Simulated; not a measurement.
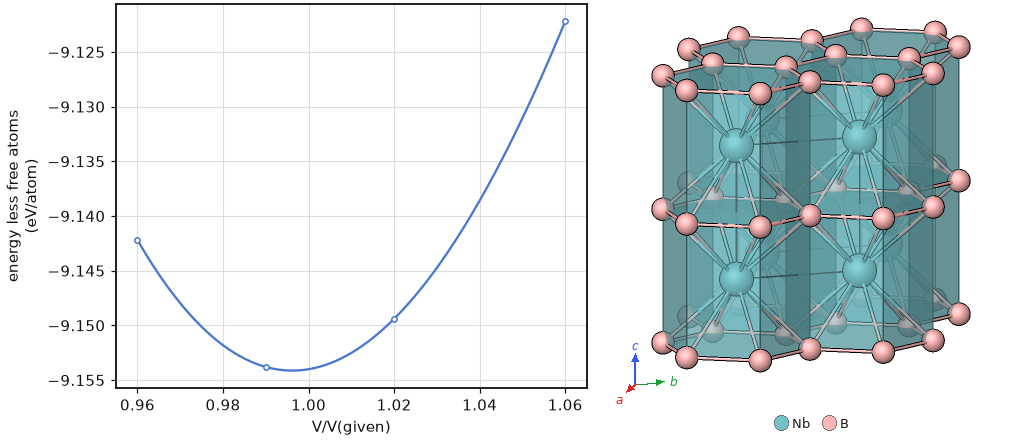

**Figure.** Energy less free atoms against V/V(given) for NbB₂, space group P6/mmm (No. 191). The conventional cell is drawn beside the plot.

V(given) is 9.13 Å³/atom.

The energy less free atoms is −9.1422 eV/atom at V/V(given) 0.96 and −9.1222 eV/atom at 1.06; the lowest computed point is at V/V(given) 0.99 (−9.1538 eV/atom).

Computed with an electronic-structure code: periodic Kohn-Sham DFT of a crystal at fixed atoms, scaled to the stated factor times the given cell, energy less spherical unpolarised free atoms. Level: PBEsol.

method all-electron LAPW; relativity scalar; k mesh 15×15×13; occupations Fermi–Dirac; smearing width 0.08 eV; basis error target 1 (meV/atom); nucleus Gaussian.

Cell as given: a = 3.110 Å, b = 3.110 Å, c = 3.270 Å, α = 90.00°, β = 90.00°, γ = 120.00°; 3 atoms.

Limits of the calculation: the atomic fractions, and in a volume scan the shape, are frozen while scaling, which makes layered, chain and framework solids too stiff.

Timing: 4 timed runs behind this (inputs of 3 atoms) needed 39 to 42 s of wall time each, on one thread of Arm Neoverse V1. Launch command: `dft run input.yaml --threads 1 --pin off --max-ram 4096MiB --backend cpu --events-out ev --progress --plain --runs-dir out`. The hosts were shared with other jobs. The program was a development build.
